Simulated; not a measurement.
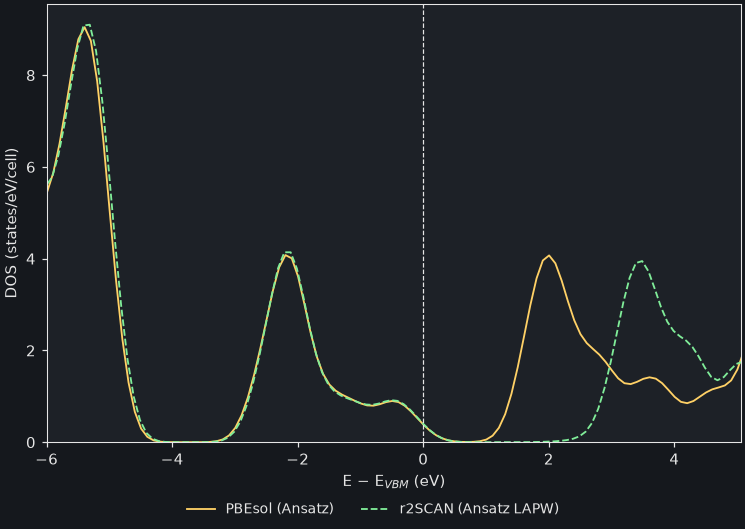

Total densities of states of cubic perovskite-type KMnF3, space group Pm-3m, 5 atoms in the cell (cubic a = 4.189 Å), by two methods on the same cell. The DOS curves are built from the levels of the k mesh with Gaussians 0.55 eV wide, which also blur the band edges; ripples of that width can come from the mesh. Each is counted from its own valence-band top.

Question: What changes from one method to the other?

Answer: PBEsol gives a gap of 1.07 eV and r2SCAN (LAPW) gives a gap of 2.03 eV.

Settings. PBEsol: built-in PAW, collinear spin, ferromagnetic start, no spin-orbit coupling, 6×6×6 k mesh, 420 eV cutoff, Fermi-Dirac smearing of 0.05 eV. r2SCAN (LAPW): all-electron LAPW, collinear spin, ferromagnetic start, no spin-orbit coupling, 6×6×6 k mesh, Fermi-Dirac smearing of 0.05 eV.

Gaps are the smallest over all k points computed. The two runs differ in basis as well. The run ends ferromagnetic, with 5.00 μB a cell. A cell with one magnetic atom can't hold antiferromagnetic order, which such compounds often take. LDA, GGA and most meta-GGA functionals understate gaps. PBEsol: the PAW data sets were made with another functional.

Wall time of the runs with 5 atoms in the input: PBEsol single point, 11 s on one thread of Intel Xeon at 2.3 GHz; r2SCAN band structure, 34 s on 4 threads of Arm Neoverse V1. This isn't a like-for-like benchmark. The hosts were shared with other jobs. The program was a development build.
